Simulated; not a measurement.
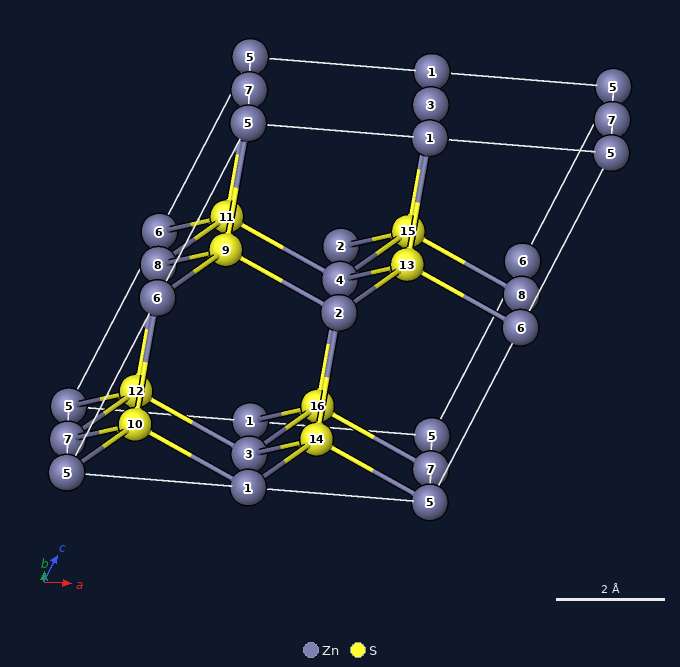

*The input geometry (ball-and-stick view of the cell of the calculation, seen at an oblique angle; atoms are numbered from 1 in the order of the input).*

Near neighbours in the crystal (not all of them lie inside the picture): Zn has 4 S at 2.42 Å; S has 4 Zn at 2.42 Å.

**ZnS: molecular dynamics (part 1 of 2)**

ZnS (F-43m, 16 atoms in the cell), computed with DFT PBE, scalar-relativistic, plane waves, PAW, no spin polarisation.

The structure derives from an entry of the Crystallography Open Database. Some settings of this run were made unusual or wrong on purpose. Figures and captions count atoms from 1; the log counts them from 0 in places.

Input
```yaml
crystal:
  lattice:
    - [5.5839128285, -5.5839128285, 0.0]
    - [5.5839128285, 0.0, 5.5839128285]
    - [0.0, -5.5839128285, 5.5839128285]
  atoms:
    - { symbol: Zn, position: [0.5, 0.0, 0.0] }
    - { symbol: Zn, position: [0.5, 0.0, 0.5] }
    - { symbol: Zn, position: [0.5, 0.5, 0.0] }
    - { symbol: Zn, position: [0.5, 0.5, 0.5] }
    - { symbol: Zn, position: [0.0, 0.0, 0.0] }
    - { symbol: Zn, position: [0.0, 0.0, 0.5] }
    - { symbol: Zn, position: [0.0, 0.5, 0.0] }
    - { symbol: Zn, position: [0.0, 0.5, 0.5] }
    - { symbol: S, position: [0.125, 0.125, 0.625] }
    - { symbol: S, position: [0.125, 0.125, 0.125] }
    - { symbol: S, position: [0.125, 0.625, 0.625] }
    - { symbol: S, position: [0.125, 0.625, 0.125] }
    - { symbol: S, position: [0.625, 0.125, 0.625] }
    - { symbol: S, position: [0.625, 0.125, 0.125] }
    - { symbol: S, position: [0.625, 0.625, 0.625] }
    - { symbol: S, position: [0.625, 0.625, 0.125] }
basis:
  ecutwfc: 420
kpoints:
  mp_grid: { grid: [2, 2, 2], shift: [0.5, 0.5, 0.5] }
hamiltonian:
  xc: pbe
scf:
  occupations: { method: fermi_dirac, width: 0.2241 }
  lower_state_search: "off"
  convergence: { dr2_threshold: 1.0e-07 }
output:
  forces: true
  stress: true
md:
  timestep: 12.0
  n_steps: 30
  ensemble: nvt_nose_hoover
  temperature: 2600.0
  initial_velocities: maxwell_boltzmann
  seed: 12152
```

Run as:
```bash
dft run input.yaml --threads 4 --pin off --max-ram 5120MiB --backend cpu --events-out ev --progress --plain --runs-dir out
```

Log
```
Warning: md: disabling space-group detection — thermal motion breaks the input geometry's symmetry, so no spatial operation reduces the k-mesh or symmetrises the density; time reversal is kept, so that k and −k are solved as one point where they differ and the mesh holds both, and exact exchange and, on two spinor components, a DFT+U term hold to it where the run has them: on two components no moment then forms, and a state that bears one, which a typed moment (crystal.atoms[].spin; refused beside efield: under a hybrid functional) reaches, can lie lower, under hf by electronvolts; crystal.symmetry.detect: false (a key that needs symmetry detection or time reversal refuses this as the deck is read) with time_reversal: false beside it drops time reversal too
Warning: output.stress: scf.convergence.dr2_threshold = 1e-7 eV (the SCF's general default) is looser than the 1.6e-9 eV advised for a printed stress (1e-10 eV for each atom of the cell: 16). What an SCF threshold leaves in a stress goes as its square root, and in the free energy as the threshold itself, and one threshold admits the most on a small cell: of the crystals measured, under no hybrid functional and no lock of the moments, on runs that ended without the residual-converged pass, on stresses that held no estimate of that error, the worst erred by over 100 MPa in a component at 1e-7 eV an atom and by under 5 at 1e-10. Set scf.convergence.dr2_threshold to 1.6e-9 eV or tighter. The threshold is an SCF's pass mark: one that does not reach it within its budget of iterations ends unconverged, or closes short of it on a stop that the run arms, and scf.convergence.dr2_threshold's page says what that costs each kind of run
band count auto-derived: 93 (N_el = 144.0; filled up to band 72; 88 by the electrons, moments and atoms)
Engine: dft, aarch64-unknown-linux-gnu
Pseudopotentials: kind: paw
Pseudopotential: Zn, paw, valence charge 12, recommended cutoff 420 eV (normal), Zn.paw
Pseudopotential: S, paw, valence charge 6, recommended cutoff 420 eV (normal), S.paw
Functional definition: PBE
  parameter kappa = 0.804
  parameter beta = 0.06672455060314922
  exchange = pbe_x(kappa = kappa, mu = beta*pi^2/3)
  correlation = pbe_c(beta = beta)
Crystal: 16 atoms, lattice volume = 348.214 Å³
Basis set: ecut = 420 eV, 6855 PW (Γ), exchange–correlation on 108×108×108 points (8 copies of the dense FFT grid, shifted against one another)
Bands: 93, of which v1, the nominal top of the filled ones, is band 72 counted from 1 (71 counted from 0)
Symmetry: 1 space group operations
k-points: 4 of 8 (time reversal used)
Non-local potential: Zn, projectors of the file, l = 0: 2, l = 1: 2, l = 2: 3, l = 3: 1
Non-local potential: S, projectors of the file, l = 0: 2, l = 1: 2, l = 2: 2
PAW form: soft (Blöchl's): semilocal exchange-correlation on the pseudo side does not see the compensation charge
PAW one-centre angular grid: Zn, 590 points (default); XC on 64 Gauss nodes
PAW one-centre angular grid: S, 110 points (default); XC on 64 Gauss nodes
Initial density: superposition of atomic densities (neutral atoms: chi_scale 0, normalization atom), corrected by the library's trained network
Initial wavefunctions: pseudopotential atomic-orbital guess
Functional: x = pbe(κ = 0.804, μ = 0.2195149727645171), c = pbe(β = 0.06672455060314922)
SCF iter   1: F=—  HF=-33781.490222 eV  |F-HF|=—  |Δ(HF+E_count)|=         —  Δρ=1.06e-3  dr2=3.90e-3  ethr=1.77e-3  ⟨swp⟩=9.2  Hψ=1636  notcnv=0
preconditioner: auto → Resta (q_TF=auto, 2.355 Å⁻¹)  ε∞=6.0  [insulator: Δε(μ)=2.646 eV  Ē_g=10.711 eV  σ=0.224 eV  W_gap=0.99  n_scr=64 (ndim 8)  ℏωp=23.9 eV  f_vac=0.048  D(μ)=0.02/eV (n_scr^D=0)  ε∞_Penn≈6.0]
SCF iter   2: F=—  HF=-33781.492395 eV  |F-HF|=—  |Δ(HF+E_count)|=   2.17e-3  Δρ=6.27e-4  dr2=1.27e-3  ethr=2.71e-6  ⟨swp⟩=2.2  Hψ=736  notcnv=0
SCF iter   3: F=—  HF=-33781.492765 eV  |F-HF|=—  |Δ(HF+E_count)|=   3.70e-4  Δρ=4.22e-4  dr2=3.10e-4  ethr=8.80e-7  ⟨swp⟩=2.0  Hψ=652  notcnv=0
SCF iter   4: F=—  HF=-33781.492601 eV  |F-HF|=—  |Δ(HF+E_count)|=   1.64e-4  Δρ=1.08e-4  dr2=4.49e-5  ethr=2.15e-7  ⟨swp⟩=2.0  Hψ=628  notcnv=0
SCF iter   5: F=—  HF=-33781.492643 eV  |F-HF|=—  |Δ(HF+E_count)|=   4.21e-5  Δρ=5.31e-5  dr2=1.18e-5  ethr=3.12e-8  ⟨swp⟩=2.0  Hψ=462  notcnv=0
SCF iter   6: F=—  HF=-33781.492657 eV  |F-HF|=—  |Δ(HF+E_count)|=   1.34e-5  Δρ=2.72e-5  dr2=2.90e-6  ethr=8.18e-9  ⟨swp⟩=2.0  Hψ=500  notcnv=0
SCF iter   7: F=—  HF=-33781.492661 eV  |F-HF|=—  |Δ(HF+E_count)|=   3.98e-6  Δρ=5.99e-6  dr2=1.50e-7  ethr=2.02e-9  ⟨swp⟩=2.0  Hψ=659  notcnv=0
SCF iter   8: F=-33781.492661 eV  HF=-33781.492661 eV  |F-HF|=1.46e-10  |Δ(HF+E_count)|=   2.80e-7  Δρ=1.36e-6  dr2=5.29e-9  ethr=6.94e-11  ⟨swp⟩=4.0  Hψ=1245  notcnv=0
SCF 1 converged in 8 iterations: F = -33781.492661 eV  dr2 = 5.29e-9
  greatest PAW one-centre occupation: 0.984 electrons in one spin orbital (limit 2), on the Zn atom at site 4 (counted from 0), in its partial waves of l = 2
md step     0: t =     0.00 fs  T =  2600.0 K  F+E_penalty+E_count = -33781.49266083 eV  E_kin = 5.041140 eV  conserved = -33776.45152087 eV  P_inst = -2.8200 GPa  (8 SCF iters)
Initial density: handed on by an earlier stage of this run
Initial wavefunctions: those handed on with the density
iter 1 solved again at ethr=2.88e-4 eV; its pass at ethr=3.10e-3 eV (dr2=4.15e-1 eV) is discarded
SCF iter   1: F=—  HF=-33780.237267 eV  |F-HF|=—  |Δ(HF+E_count)|=         —  Δρ=1.27e-2  dr2=4.16e-1  ethr=2.88e-4  ⟨swp⟩=1.0  Hψ=2451  notcnv=0
preconditioner: auto → Resta (q_TF=auto, 2.355 Å⁻¹)  ε∞=6.0  [insulator: Δε(μ)=2.562 eV  Ē_g=10.724 eV  σ=0.224 eV  W_gap=0.99  n_scr=64 (ndim 8)  ℏωp=23.9 eV  f_vac=0.049  D(μ)=0.03/eV (n_scr^D=0)  ε∞_Penn≈6.0]
SCF iter   2: F=—  HF=-33780.143791 eV  |F-HF|=—  |Δ(HF+E_count)|=   9.35e-2  Δρ=6.44e-3  dr2=1.07e-1  ethr=2.88e-4  ⟨swp⟩=3.0  Hψ=627  notcnv=0
SCF iter   3: F=—  HF=-33780.129153 eV  |F-HF|=—  |Δ(HF+E_count)|=   1.46e-2  Δρ=1.74e-3  dr2=8.71e-3  ethr=7.43e-5  ⟨swp⟩=2.0  Hψ=606  notcnv=0
SCF iter   4: F=—  HF=-33780.127670 eV  |F-HF|=—  |Δ(HF+E_count)|=   1.48e-3  Δρ=1.01e-3  dr2=3.28e-3  ethr=6.05e-6  ⟨swp⟩=2.0  Hψ=628  notcnv=0
SCF iter   5: F=—  HF=-33780.126961 eV  |F-HF|=—  |Δ(HF+E_count)|=   7.09e-4  Δρ=4.17e-4  dr2=7.52e-4  ethr=2.28e-6  ⟨swp⟩=2.0  Hψ=528  notcnv=0
SCF iter   6: F=—  HF=-33780.126908 eV  |F-HF|=—  |Δ(HF+E_count)|=   5.29e-5  Δρ=1.27e-4  dr2=8.18e-5  ethr=5.23e-7  ⟨swp⟩=2.0  Hψ=619  notcnv=0
SCF iter   7: F=—  HF=-33780.126944 eV  |F-HF|=—  |Δ(HF+E_count)|=   3.59e-5  Δρ=9.54e-5  dr2=2.23e-5  ethr=5.68e-8  ⟨swp⟩=2.0  Hψ=628  notcnv=0
SCF iter   8: F=—  HF=-33780.126935 eV  |F-HF|=—  |Δ(HF+E_count)|=   9.20e-6  Δρ=1.62e-5  dr2=1.57e-6  ethr=1.55e-8  ⟨swp⟩=2.0  Hψ=628  notcnv=0
SCF iter   9: F=—  HF=-33780.126937 eV  |F-HF|=—  |Δ(HF+E_count)|=   1.71e-6  Δρ=5.39e-6  dr2=1.56e-7  ethr=1.09e-9  ⟨swp⟩=2.0  Hψ=664  notcnv=0
SCF iter  10: F=-33780.126937 eV  HF=-33780.126937 eV  |F-HF|=6.18e-8  |Δ(HF+E_count)|=   2.02e-7  Δρ=4.23e-6  dr2=4.41e-8  ethr=6.94e-11  ⟨swp⟩=4.0  Hψ=1222  notcnv=0
SCF 2 converged in 10 iterations: F = -33780.126937 eV  dr2 = 4.41e-8
  greatest PAW one-centre occupation: 0.985 electrons in one spin orbital (limit 2), on the Zn atom at site 5 (counted from 0), in its partial waves of l = 2
md step     1: t =    12.00 fs  T =  1905.1 K  F+E_penalty+E_count = -33780.12693702 eV  E_kin = 3.693840 eV  conserved = -33776.43666378 eV  P_inst = -1.4726 GPa  (10 SCF iters)
[... from here on the SCF iterations and repeated set-up lines of each step are left out, up to the last step ...]
SCF 3 converged in 10 iterations: F = -33777.830345 eV  dr2 = 6.84e-8
md step     2: t =    24.00 fs  T =   947.3 K  F+E_penalty+E_count = -33777.83034514 eV  E_kin = 1.836654 eV  conserved = -33776.01936339 eV  P_inst = 0.6580 GPa  (10 SCF iters)
SCF 4 converged in 10 iterations: F = -33778.701455 eV  dr2 = 4.40e-8
md step     3: t =    36.00 fs  T =  1275.6 K  F+E_penalty+E_count = -33778.70145512 eV  E_kin = 2.473351 eV  conserved = -33776.31134920 eV  P_inst = -0.6765 GPa  (10 SCF iters)
SCF 5 converged in 9 iterations: F = -33779.198468 eV  dr2 = 7.61e-8
md step     4: t =    48.00 fs  T =  1604.3 K  F+E_penalty+E_count = -33779.19846769 eV  E_kin = 3.110642 eV  conserved = -33776.28926343 eV  P_inst = -1.6830 GPa  (9 SCF iters)
SCF 6 converged in 9 iterations: F = -33778.787151 eV  dr2 = 8.34e-8
md step     5: t =    60.00 fs  T =  1495.3 K  F+E_penalty+E_count = -33778.78715118 eV  E_kin = 2.899155 eV  conserved = -33776.25467277 eV  P_inst = -1.4773 GPa  (9 SCF iters)
SCF 7 converged in 10 iterations: F = -33777.927584 eV  dr2 = 3.36e-8
md step     6: t =    72.00 fs  T =  1186.9 K  F+E_penalty+E_count = -33777.92758425 eV  E_kin = 2.301285 eV  conserved = -33776.16968398 eV  P_inst = -0.7469 GPa  (10 SCF iters)
SCF 8 converged in 10 iterations: F = -33777.661453 eV  dr2 = 2.28e-8
md step     7: t =    84.00 fs  T =  1121.7 K  F+E_penalty+E_count = -33777.66145342 eV  E_kin = 2.174954 eV  conserved = -33776.21186104 eV  P_inst = -0.7930 GPa  (10 SCF iters)
SCF 9 converged in 10 iterations: F = -33777.632392 eV  dr2 = 2.82e-8
md step     8: t =    96.00 fs  T =  1208.3 K  F+E_penalty+E_count = -33777.63239208 eV  E_kin = 2.342868 eV  conserved = -33776.21696922 eV  P_inst = -1.3477 GPa  (10 SCF iters)
SCF 10 converged in 10 iterations: F = -33777.445420 eV  dr2 = 2.70e-8
md step     9: t =   108.00 fs  T =  1221.3 K  F+E_penalty+E_count = -33777.44542047 eV  E_kin = 2.367917 eV  conserved = -33776.21453735 eV  P_inst = -1.7449 GPa  (10 SCF iters)
SCF 11 converged in 10 iterations: F = -33777.008211 eV  dr2 = 3.84e-8
md step    10: t =   120.00 fs  T =  1099.7 K  F+E_penalty+E_count = -33777.00821145 eV  E_kin = 2.132116 eV  conserved = -33776.19731543 eV  P_inst = -1.6643 GPa  (10 SCF iters)
SCF 12 converged in 9 iterations: F = -33776.601883 eV  dr2 = 8.82e-8
md step    11: t =   132.00 fs  T =   999.1 K  F+E_penalty+E_count = -33776.60188325 eV  E_kin = 1.937117 eV  conserved = -33776.13437542 eV  P_inst = -1.4250 GPa  (9 SCF iters)
SCF 13 converged in 9 iterations: F = -33776.853504 eV  dr2 = 7.67e-8
md step    12: t =   144.00 fs  T =  1173.8 K  F+E_penalty+E_count = -33776.85350393 eV  E_kin = 2.275925 eV  conserved = -33776.18579301 eV  P_inst = -1.5533 GPa  (9 SCF iters)
SCF 14 converged in 10 iterations: F = -33777.189188 eV  dr2 = 5.07e-8
md step    13: t =   156.00 fs  T =  1427.8 K  F+E_penalty+E_count = -33777.18918819 eV  E_kin = 2.768385 eV  conserved = -33776.18304720 eV  P_inst = -1.3841 GPa  (10 SCF iters)
SCF 15 converged in 10 iterations: F = -33777.268422 eV  dr2 = 3.78e-8
md step    14: t =   168.00 fs  T =  1528.7 K  F+E_penalty+E_count = -33777.26842223 eV  E_kin = 2.964016 eV  conserved = -33776.23378421 eV  P_inst = -0.8955 GPa  (10 SCF iters)
SCF 16 converged in 10 iterations: F = -33776.661999 eV  dr2 = 6.60e-8
md step    15: t =   180.00 fs  T =  1357.3 K  F+E_penalty+E_count = -33776.66199894 eV  E_kin = 2.631587 eV  conserved = -33776.12256891 eV  P_inst = 0.0340 GPa  (10 SCF iters)
SCF 17 converged in 10 iterations: F = -33776.948921 eV  dr2 = 4.87e-8
md step    16: t =   192.00 fs  T =  1589.6 K  F+E_penalty+E_count = -33776.94892092 eV  E_kin = 3.082080 eV  conserved = -33776.13409235 eV  P_inst = -0.0299 GPa  (10 SCF iters)
SCF 18 converged in 11 iterations: F = -33777.817061 eV  dr2 = 1.66e-8
md step    17: t =   204.00 fs  T =  2084.9 K  F+E_penalty+E_count = -33777.81706106 eV  E_kin = 4.042413 eV  conserved = -33776.26760575 eV  P_inst = -0.8835 GPa  (11 SCF iters)
SCF 19 converged in 9 iterations: F = -33777.374095 eV  dr2 = 8.75e-8
md step    18: t =   216.00 fs  T =  2033.3 K  F+E_penalty+E_count = -33777.37409548 eV  E_kin = 3.942345 eV  conserved = -33776.17395167 eV  P_inst = -0.6306 GPa  (9 SCF iters)
SCF 20 converged in 10 iterations: F = -33776.575093 eV  dr2 = 3.56e-8
md step    19: t =   228.00 fs  T =  1786.7 K  F+E_penalty+E_count = -33776.57509304 eV  E_kin = 3.464278 eV  conserved = -33776.08404662 eV  P_inst = 0.1928 GPa  (10 SCF iters)
SCF 21 converged in 11 iterations: F = -33776.625656 eV  dr2 = 1.46e-8
md step    20: t =   240.00 fs  T =  1917.3 K  F+E_penalty+E_count = -33776.62565650 eV  E_kin = 3.717423 eV  conserved = -33776.11361686 eV  P_inst = 0.4204 GPa  (11 SCF iters)
SCF 22 converged in 10 iterations: F = -33777.119238 eV  dr2 = 6.06e-8
md step    21: t =   252.00 fs  T =  2261.0 K  F+E_penalty+E_count = -33777.11923842 eV  E_kin = 4.383891 eV  conserved = -33776.20701464 eV  P_inst = 0.3944 GPa  (10 SCF iters)
SCF 23 converged in 10 iterations: F = -33776.831335 eV  dr2 = 8.40e-8
md step    22: t =   264.00 fs  T =  2335.5 K  F+E_penalty+E_count = -33776.83133489 eV  E_kin = 4.528275 eV  conserved = -33776.05955328 eV  P_inst = 1.3158 GPa  (10 SCF iters)
SCF 24 converged in 10 iterations: F = -33777.541310 eV  dr2 = 9.12e-8
md step    23: t =   276.00 fs  T =  2777.0 K  F+E_penalty+E_count = -33777.54131013 eV  E_kin = 5.384234 eV  conserved = -33776.21358749 eV  P_inst = 1.0775 GPa  (10 SCF iters)
SCF 25 converged in 11 iterations: F = -33777.786899 eV  dr2 = 1.77e-8
md step    24: t =   288.00 fs  T =  3073.8 K  F+E_penalty+E_count = -33777.78689858 eV  E_kin = 5.959766 eV  conserved = -33776.18941610 eV  P_inst = 1.1445 GPa  (11 SCF iters)
SCF 26 converged in 10 iterations: F = -33777.006482 eV  dr2 = 8.27e-8
md step    25: t =   300.00 fs  T =  2847.7 K  F+E_penalty+E_count = -33777.00648204 eV  E_kin = 5.521365 eV  conserved = -33776.11042979 eV  P_inst = 2.1740 GPa  (10 SCF iters)
SCF 27 converged in 11 iterations: F = -33776.315730 eV  dr2 = 2.28e-8
md step    26: t =   312.00 fs  T =  2584.8 K  F+E_penalty+E_count = -33776.31572980 eV  E_kin = 5.011670 eV  conserved = -33776.14228004 eV  P_inst = 2.8363 GPa  (11 SCF iters)
SCF 28 converged in 10 iterations: F = -33775.200039 eV  dr2 = 6.44e-8
md step    27: t =   324.00 fs  T =  2194.5 K  F+E_penalty+E_count = -33775.20003856 eV  E_kin = 4.254910 eV  conserved = -33775.96324019 eV  P_inst = 3.1415 GPa  (10 SCF iters)
SCF 29 converged in 10 iterations: F = -33775.501499 eV  dr2 = 3.66e-8
md step    28: t =   336.00 fs  T =  2337.9 K  F+E_penalty+E_count = -33775.50149896 eV  E_kin = 4.533015 eV  conserved = -33776.16715018 eV  P_inst = 1.0331 GPa  (10 SCF iters)
SCF 30 converged in 9 iterations: F = -33775.712093 eV  dr2 = 9.31e-8
```

The PBE dynamics run behind this (16 atoms in its input) took 4.9 min on 4 threads (processor not recorded). The program was a development build.
